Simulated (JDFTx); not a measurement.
**Energy of In along an even scaling of the cell**

System: In (P6₃/mmc, 2 atoms in the cell).
Method: Kohn-Sham DFT of a periodic cell, PBEsol, PseudoDojo-SR-PBEsol-0.4.1-standard, no spin polarisation (JDFTx 1.7.0 (patched build)).

The 7 runs differ only in the geometry, by an even scaling of the cell at fixed fractional positions. The structure derives from a Materials Project entry.

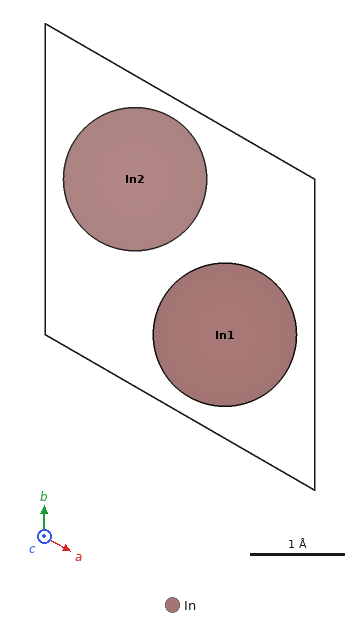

Figure 1. The structure of run 4 (spheres-only view of the cell of the calculation, along the c axis; atoms are numbered from 1 in the order of the input). An atom can appear more than once, as a periodic image.

**Input of run 4**
```
lattice \
    6.3031527308    -3.1515763654     0.0000000000 \
    0.0000000000     5.4586903889     0.0000000000 \
    0.0000000000     0.0000000000    10.4107713002
coords-type Lattice
ion In     0.6666666667     0.3333333333     0.7500000000 1
ion In     0.3333333333     0.6666666667     0.2500000000 1

ion-species pseudo/In.upf
elec-cutoff 35 280
elec-ex-corr gga-PBEsol
kpoint-folding 9 9 5
elec-smearing Fermi 0.0018374661
elec-n-bands 19
electronic-SCF nIterations 100 energyDiffThreshold 1e-09
electronic-minimize nIterations 30 energyDiffThreshold 1e-7
forces-output-coords Cartesian

dump-name run.$VAR
dump End Ecomponents EigStats BandEigs Kpoints Forces Stress
```

Command:
```bash
jdftx -c 1 -i In.in -o In.out
```

Run 6 differs from it as follows:
```diff
-    6.3031527308    -3.1515763654     0.0000000000 \
-    0.0000000000     5.4586903889     0.0000000000 \
-    0.0000000000     0.0000000000    10.4107713002
+    6.3860984630    -3.1930492315     0.0000000000 \
+    0.0000000000     5.5305235001     0.0000000000 \
+    0.0000000000     0.0000000000    10.5477708439
```

**Results, with one run withheld**

```csv
run,volume per atom (Å³),"free energy per atom, from the lowest run given (meV)",pressure (GPa)
1,24.948,2.69,1.32
2,25.478,0.00,0.30
3,26.009,0.48,−0.59
4,26.540,3.71,−1.36
5,27.071,9.28,−2.00
6,27.602,?,?
7,28.133,26.04,−3.03
```

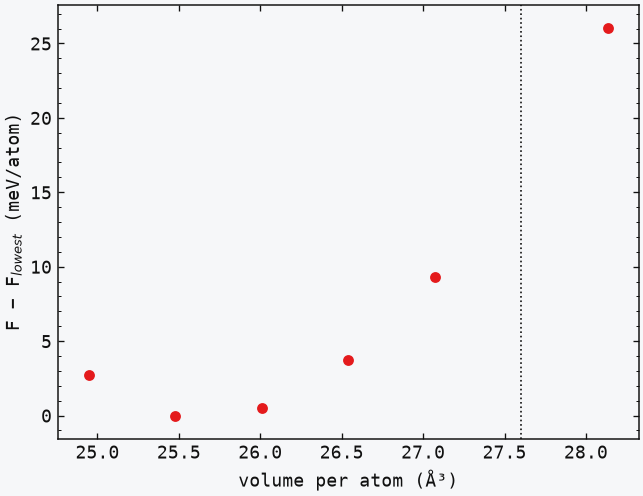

Figure 2. Free energy per atom of the runs given; the dotted line marks run 6.

What should run 6 give?

A cubic polynomial in V^(−2/3) (the Birch–Murnaghan form), fitted to the 6 runs given, misses them by at most 0.01 meV per atom. With x = V^(−2/3) − 0.11299 Å⁻², it reads F = 2.1324 − 2306.3 x + 5.6317e+05 x² + 6.6793e+06 x³ (meV per atom). At run 6 it gives 16.82 meV per atom, and the run itself gives 16.82. The slope of the fit gives a pressure −dF/dV of −2.54 GPa there, and the run prints −2.55 GPa. The fit has its minimum at 25.653 Å³ per atom, where V d²F/dV² gives 44.2 GPa. Cell shape and fractional positions are held, so this is the stiffness under even scaling; the relaxed bulk modulus wasn't computed.

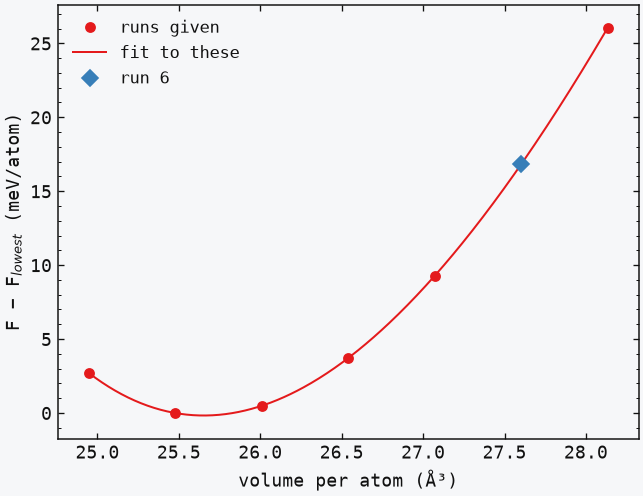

Figure 3. The fit and the withheld run.

**Some lines of the output (run 6)**
```
[...]
unit cell volume = 372.531
     Etot =     -113.3092101068650663
        F =     -113.3097940976921905
	HOMO-LUMO gap: +0.002412
	Optical gap  : +0.017754 at state 24 ( [ +0.111111 +0.444444 +0.000000 ] spin 0 )
```

Run times: 7 timed runs behind this (PBEsol equation of state; inputs of 2 atoms) took 43 to 47 s of wall time each (median 46 s), on one thread of AMD EPYC 9R45 (Zen 5). The hosts were shared, so the times are rough.
